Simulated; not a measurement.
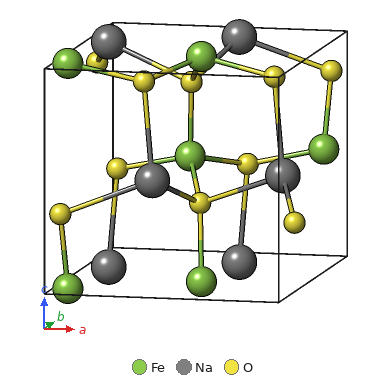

The crystal in a ball-and-stick representation, seen slightly off an axis. Thin lines show the simulation cell, with boundary atoms drawn in all their periodic places.

```xyz
16
Lattice="5.7444 0.0000 0.0000 0.0000 7.2270 0.0000 0.0000 0.0000 5.4456" Properties=species:S:1:pos:R:3 pbc="T T T"
Fe    0.3561    0.9395    0.0000
Fe    5.3882    6.2875    2.7228
Fe    2.5160    4.5530    2.7228
Fe    3.2283    2.6740    0.0000
Na    2.3896    1.0913    2.6629
Na    3.3547    6.1357    5.3857
Na    0.4825    4.7048    5.3857
Na    5.2618    2.5222    2.6629
O     0.2470    0.6071    1.8461
O     5.4973    6.6200    4.5688
O     2.6252    4.2206    4.5688
O     3.1192    3.0064    1.8461
O     2.1829    1.1057    5.0481
O     3.5615    6.1213    2.3253
O     0.6893    4.7192    2.3253
O     5.0550    2.5078    5.0481
```

The numbers come from DFT, PAW plane waves, PBE+U, using a cutoff energy of 420 eV, k-points on a 3×3×4 grid, Fermi-Dirac smearing of 0.1 eV, U = 3.20 eV and J = 0.80 eV on Fe d, collinear spins.

Q: How large are the site moments, and how do they order?

A: In the lowest state found: antiferromagnetic (within this cell). Site moments: 2 Fe +3.5 μB and 2 Fe −3.5 μB. The net spin moment of the whole cell is 0.0 μB.

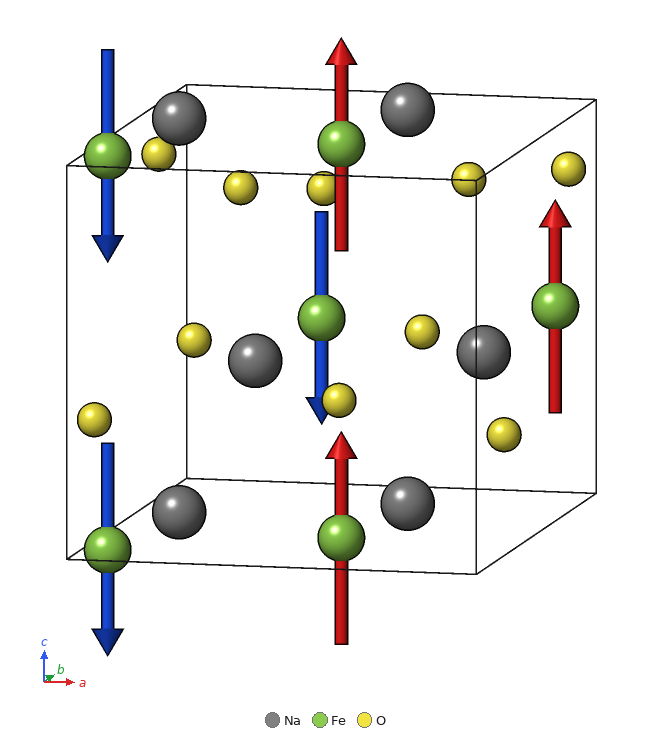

Arrows are the site magnetic moments above 0.25 μB (those induced on non-metal atoms are left out); longer means larger, and red and blue are up and down (without spin-orbit coupling the axis itself is arbitrary).

Shown is a structure as deposited in the Crystallography Open Database, scaled to 103.9 % of the listed volume, as it stood before any relaxation. The program was used for an electronic-structure calculation on it.

At this level of theory the cell isn't at rest (force components up to 0.7 eV/Å), so its distances can differ from those at equilibrium, the more so the softer the solid, and its magnetic state may change on relaxation.

Time and hardware: the run behind this (16 atoms in its input) took 2.5 min of wall time on 2 threads (processor not recorded). The program was a development build.
